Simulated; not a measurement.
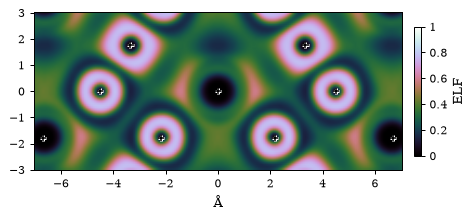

The ELF on a plane through atoms (crosses mark nuclei in the plane).

Computed with an electronic-structure code, Kohn-Sham DFT of a periodic cell, PBEsol, built-in PAW.

Candidates:
A. C, a = 2.44 Å, b = 2.44 Å, c = 8.85 Å, α = 89.99°, β = 90.01°, γ = 120.00°. Space group R-3m; a cell that goes back to a database of computed crystals (as listed there, or changed since), not necessarily the ambient phase; computed pressure about 10 GPa in this cell.
B. Nb$_{2}$SnC, a = 3.07 Å, b = 3.07 Å, c = 13.38 Å, α = 90.00°, β = 90.00°, γ = 120.00°. Space group P6₃/mmc; a cell that goes back to a database of computed crystals (as listed there, or changed since), not necessarily the ambient phase; computed pressure about 30 GPa in this cell.

Which candidate gave the map?

Answer. Candidate B: Nb$_{2}$SnC on the (110) plane of the conventional cell, which holds Sn, Nb and C. Nb–C (2.12 Å): the ELF peaks at about 0.75 in the valence shell of C, 0.6 Å from its nucleus, and drops to about 0.25 between the two atoms. Nb–Sn (2.81 Å): the ELF is about 0.35 at the midpoint.

Cost: of two timed runs behind this (PBEsol cell relaxation; inputs of 2 to 8 atoms), the shorter needed 16 s of wall time and the longer 17 s, on 2 to 4 threads of Arm Neoverse V2. The hosts were shared, so the times are rough. The program was a development build.
